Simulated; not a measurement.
System: CoSi.

Input file:

```
crystal:
  lattice:
    - [2.781334, 2.781334, 0.0]
    - [2.781334, 0.0, 2.781334]
    - [2.781334, 0.0, -2.781334]
  atoms:
    - { symbol: Co, position: [0.0, 0.0, 0.0], spin: 0.6 }
    - { symbol: Co, position: [0.0, 0.5, 0.5], spin: -0.6 }
    - { symbol: Si, position: [0.5, 0.25, 0.75] }
    - { symbol: Si, position: [0.5, 0.75, 0.25] }
magnetization:
  spin_polarized: true
kpoints:
  mp_grid: { grid: [13, 13, 13] }
scf:
  occupations: { method: fermi_dirac, width: 0.03 }
  lower_state_search: "off"
hamiltonian:
  xc: pbe
  pseudopotentials: { kind: paw }
output:
  forces: true
  stress: true
  eigenvalues: true
  populations: true
  write_density: true
  write_potential: true
  elf: true
  volumetric_format: npy
```

Command:

```sh
dft run input.yaml --threads 2 --pin off --max-ram 6144MiB --backend cpu --events-out ev --progress --plain --runs-dir out
```

Space group Pm-3m (the run itself found Fm-3m); a cell that goes back to a database of computed crystals (as listed there, or changed since), not necessarily the ambient phase; the SCF solution may not be the lowest one; the program warned that a starting moment wasn't kept; spin-polarised, but the moments vanished.

Computed with DFT, PBE, PAW with the program's default frozen-core files, scalar-relativistic.

Q: Predict the valence pseudo-density and electron localisation function between the atoms.

A: Co–Si (2.41 Å): ρ at the midpoint is about 0.41 e/Å³; the ELF peaks at about 0.65 in the valence shell of Si, 0.9 Å from its nucleus, and is about 0.45 at the midpoint.

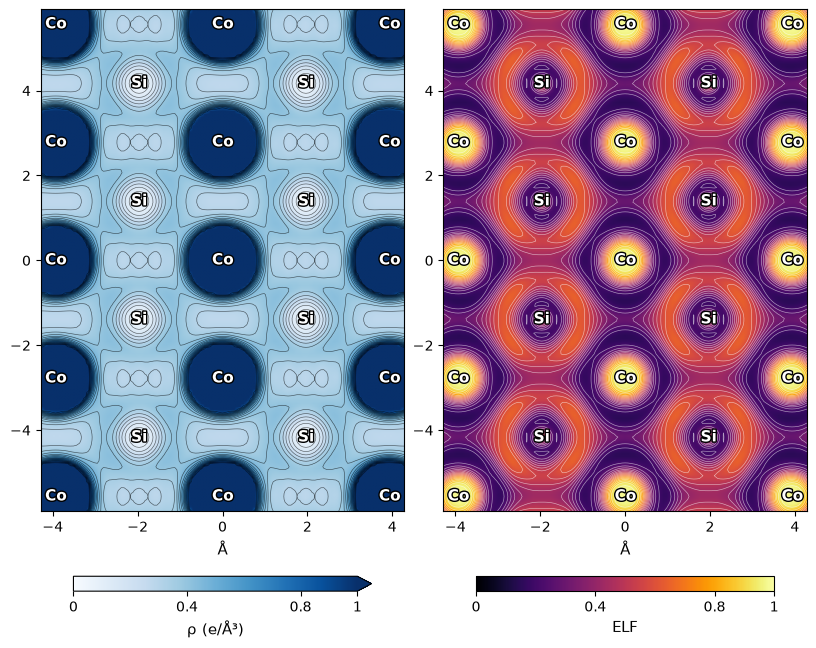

Computed valence pseudo-density and electron localisation function on the (011) plane of the calculation cell, in this order. 

Time and hardware: the run behind this (4 atoms in its input) needed 12 s on 2 threads of Intel Xeon Platinum 8488C (Sapphire Rapids), with a peak memory of 0.51 GiB. The host was shared with other jobs. The program was a development build.
